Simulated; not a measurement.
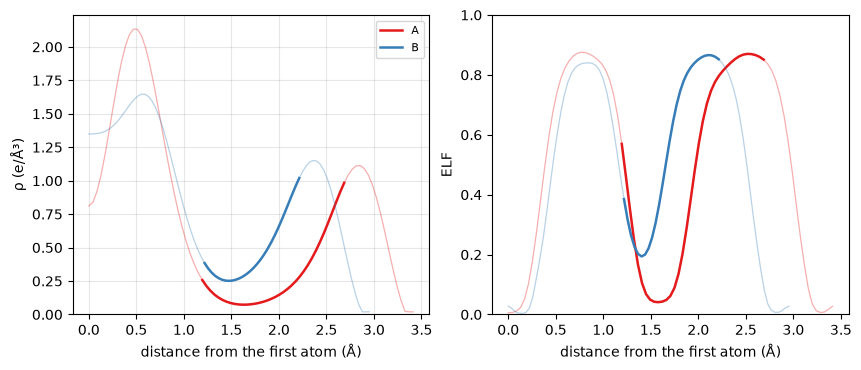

RbLaS2. Valence charge density (pseudo) and electron localisation function along straight lines between neighbouring atoms. Thin, pale parts lie inside the atomic spheres.

Space group R-3m.

The calculation used DFT, PAW plane waves, r2SCAN.

The density is the valence pseudo-density of a PAW calculation; it isn't the true density close to the nuclei.

Q: Which curve belongs to which contact (La–S and Rb–S)? The first atom named is at distance zero.

A: Curve A: Rb–S (3.41 Å): the density is about 0.08 e/Å³ at the midpoint; the ELF peaks at about 0.85 in the valence shell of S, 0.9 Å from its nucleus, and drops to about 0.05 between the two atoms: a closed-shell, largely ionic contact. Curve B: La–S (2.95 Å): the density is about 0.25 e/Å³ at the midpoint; the ELF peaks at about 0.85 in the valence shell of S, 0.8 Å from its nucleus, and drops to about 0.20 between the two atoms (an ionic contact with no shared pair).

Run time: the run behind this (4 atoms in its input) took 29 s (wall time) on one thread (processor not recorded). Command: `dft run input.yaml --threads 1 --pin off --max-ram 2560MiB --backend cpu --events-out ev --progress --plain --runs-dir out`. The program was a development build.
